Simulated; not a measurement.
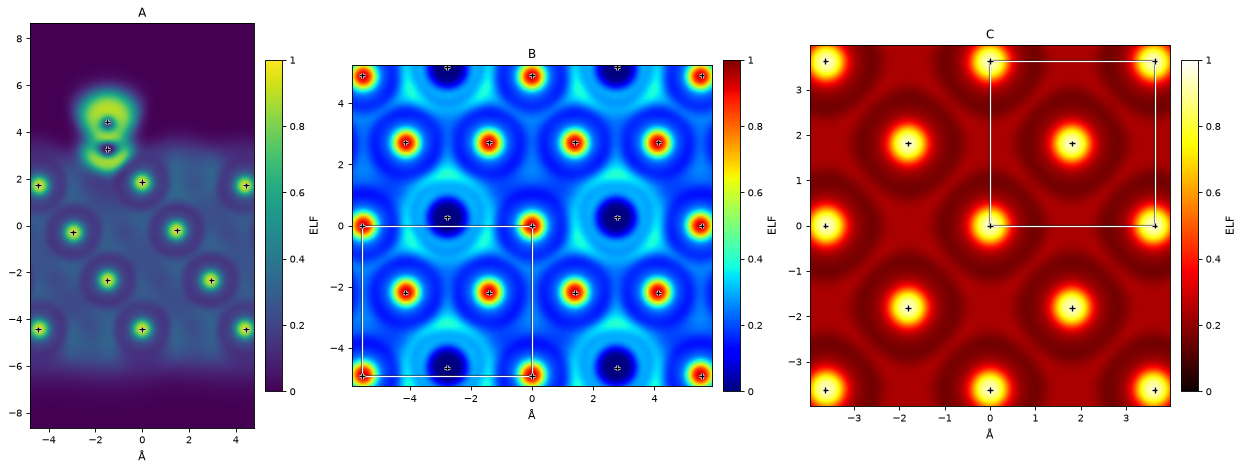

The ELF of 3 systems, each on a plane through atoms (crosses mark nuclei in the plane).

The calculation used DFT PBE, scalar-relativistic, plane waves, PAW.

System 1: Cu$_{3}$Sn, the (100) plane of the conventional cell. Space group Pmmn; computed without spin polarisation.

System 2: Cu, the (100) plane of the conventional cell. Space group Fm-3m; computed without spin polarisation.

```
CELL_PARAMETERS angstrom
3.62975 0.00000 0.00000
0.00000 3.62975 0.00000
0.00000 0.00000 3.62975
ATOMIC_POSITIONS crystal
Cu 0.00000 0.00000 0.00000
Cu 0.50000 0.50000 0.00000
Cu 0.50000 0.00000 0.50000
Cu 0.00000 0.50000 0.50000
```

System 3: Cu$_{16}$CO (slab), the (110) plane of the calculation cell, a cut from vacuum to vacuum. Computed without spin polarisation.

```cif
data_structure
_symmetry_space_group_name_H-M 'P 1'
_symmetry_Int_Tables_number 1
_cell_length_a 5.1332
_cell_length_b 5.1332
_cell_length_c 26.4369
_cell_angle_alpha 90.000
_cell_angle_beta 90.000
_cell_angle_gamma 120.000
_cell_volume 603.29
loop_
_atom_site_label
_atom_site_type_symbol
_atom_site_fract_x
_atom_site_fract_y
_atom_site_fract_z
_atom_site_occupancy
Cu1 Cu 0.33333 0.16667 0.32152 1
Cu2 Cu 0.33333 0.66667 0.32152 1
Cu3 Cu 0.83333 0.16667 0.32152 1
Cu4 Cu 0.83333 0.66667 0.32152 1
Cu5 Cu 0.66667 0.33333 0.40079 1
Cu6 Cu 0.66667 0.83333 0.40079 1
Cu7 Cu 0.16667 0.33333 0.40079 1
Cu8 Cu 0.16667 0.83333 0.40079 1
Cu9 Cu 0.00091 0.49909 0.47841 1
Cu10 Cu 0.00091 0.00182 0.47841 1
Cu11 Cu 0.49818 0.49909 0.47841 1
Cu12 Cu 0.50000 0.00000 0.48180 1
Cu13 Cu 0.33321 0.66641 0.55966 1
Cu14 Cu 0.33321 0.16679 0.55966 1
Cu15 Cu 0.83333 0.66667 0.55462 1
Cu16 Cu 0.83359 0.16679 0.55966 1
C1 C 0.16667 0.33333 0.61326 1
O1 O 0.16667 0.33333 0.65762 1
```

### Which map belongs to which system?

Panel A is system 3, Cu$_{16}$CO: the plane holds Cu, C and O. C–O (1.17 Å): the ELF peaks at about 0.85 between the atoms. Panel B is system 1, Cu$_{3}$Sn: the plane holds Cu and Sn. Cu–Cu (2.60 Å): the ELF is about 0.25 at the midpoint: no localised pair shows between them. Panel C is system 2, Cu: the plane holds Cu. Cu–Cu (2.57 Å): the ELF is about 0.20 at the midpoint; no shared electron pair shows on this line.

Wall time of the runs: PBE cell relaxation (2 runs), 14 s to 3.6 min each on 1 to 4 threads of Arm Neoverse V1; PBE relaxation (18 atoms), 4.3 min on 4 threads of Arm Neoverse N1. Launch command of the longest: `dft run input.yaml --threads 4 --pin off --max-ram 10240MiB --backend cpu --events-out ev --progress --plain --runs-dir out`. This isn't a like-for-like benchmark. The hosts were shared, so the times are rough. The program was a development build.
